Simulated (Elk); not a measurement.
**Energy of Sn along an even scaling of the cell**

System: Sn (2 atoms in the cell).
Method: Kohn-Sham DFT of a periodic cell, LDA, APW+lo converged, no spin polarisation (Elk 11.2.3 (patched build)).

The 7 runs differ only in the geometry, by an even scaling of the cell at fixed fractional positions. The structure derives from an entry of the Crystallography Open Database.

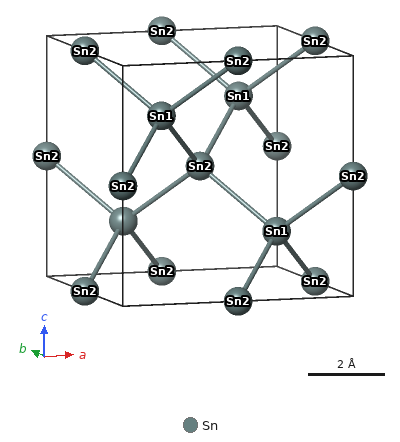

Figure 1. The structure of run 4 (ball-and-stick view of the cell 4 times as large as that of the calculation, set on its symmetry axes, seen slightly off an axis; atoms are numbered from 1 in the order of the input). An atom can appear more than once, as a periodic image.

### Input of run 4
```
tasks
  0

xctype
  3

rgkmax
  10.0

gmaxvr
  20.0

lmaxapw
  10

lmaxo
  8

nrmtscf
  1.5

nxlo
  2

lorbcnd
  .true.

nempty
  8

epspot
  1e-06

epsengy
  1e-05

maxscl
  120

stype
  3

swidth
  0.001837466

tforce
  .true.

sppath
  './'

avec
  0.00000000000 6.11013235903 6.11013235903
  6.11013235903 0.00000000000 6.11013235903
  6.11013235903 6.11013235903 0.00000000000

atoms
  1
  'Sn.in'
  2
  0.7500000000 0.7500000000 0.7500000000   0.000 0.000 0.000
  0.5000000000 0.5000000000 0.5000000000   0.000 0.000 0.000

ngridk
  7 7 7
```

Command:
```bash
OMP_NUM_THREADS=2 elk
```

Run 2 has the same physical settings and fractional positions; its lattice vectors (Å) are:
```
   0.000000    3.189644    3.189644
   3.189644    0.000000    3.189644
   3.189644    3.189644    0.000000
```

### Results, with one run withheld

```csv
run,volume per atom (Å³),"free energy per atom, from the lowest run given (meV)"
1,31.775,21.80
2,32.451,?
3,33.127,2.72
4,33.803,0.00
5,34.479,1.05
6,35.155,5.59
7,35.831,13.01
```

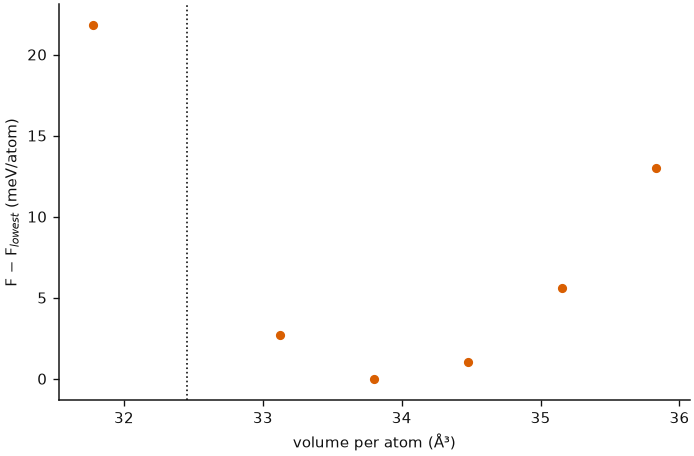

Figure 2. Free energy per atom of the runs given; the dotted line marks run 2.

What should run 2 give?

A cubic polynomial in V^(−2/3) (the Birch–Murnaghan form), fitted to the 6 runs given, misses them by at most 0.03 meV per atom. With x = V^(−2/3) − 0.09531 Å⁻², it reads F = −0.075466 − 219.47 x + 1.1609e+06 x² + 7.9305e+06 x³ (meV per atom). At run 2 it gives 9.80 meV per atom, and the run itself gives 9.83. The fit has its minimum at 33.935 Å³ per atom, where V d²F/dV² gives 44.4 GPa: the bulk modulus at this level, since symmetry fixes the shape and the positions.

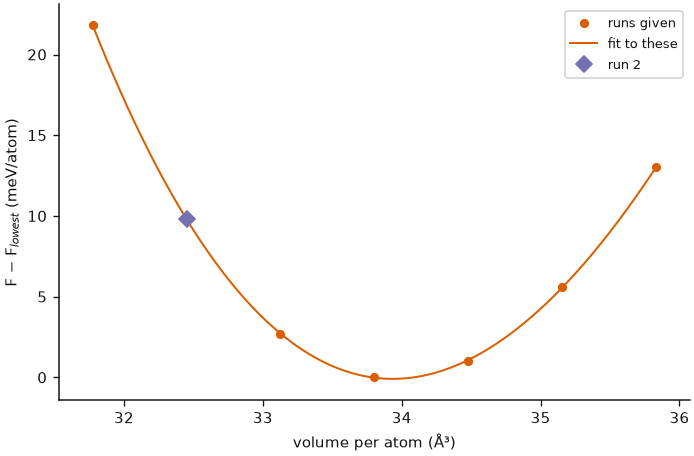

Figure 3. The fit and the withheld run.

### End of the output (run 2)
```
[...]



Charges :
 core                        :    60.00000000
 valence                     :    40.00000000
 interstitial                :    4.036270110
 muffin-tins (core leakage)
  species : 1 (Sn)
   atom 1                    :    47.98186494     (  0.1390832716E-03)
   atom 2                    :    47.98186494     (  0.1390832716E-03)
 total in muffin-tins        :    95.96372989
 total calculated charge     :    99.99977620
 total charge                :    100.0000000
 error                       :   0.2237965093E-03

┌──────────────────────────────┐
│ Self-consistent loop stopped │
└──────────────────────────────┘

Warning : core states of species 1 leak from the muffin-tin :   0.1390832716E-03

Wrote STATE.OUT

Forces :
 species :    1 (Sn)
  atom :    1
   Hellmann-Feynman          :    -0.00000000    0.00000000    0.00000000
   IBS                       :     0.00000000   -0.00000000   -0.00000000
   total force               :     0.00000000   -0.00000000   -0.00000000
   total magnitude           :     0.00000000
  atom :    2
   Hellmann-Feynman          :     0.00000000   -0.00000000   -0.00000000
   IBS                       :    -0.00000000    0.00000000    0.00000000
   total force               :    -0.00000000    0.00000000    0.00000000
   total magnitude           :     0.00000000
```

The program warns: core states of species 1 leak from the muffin-tin.

Run times: 7 timed runs behind this (LDA equation of state; inputs of 2 atoms) needed 34 to 40 s of wall time each (median 37 s), on 2 threads of Arm Neoverse V2. The hosts were shared with other jobs.
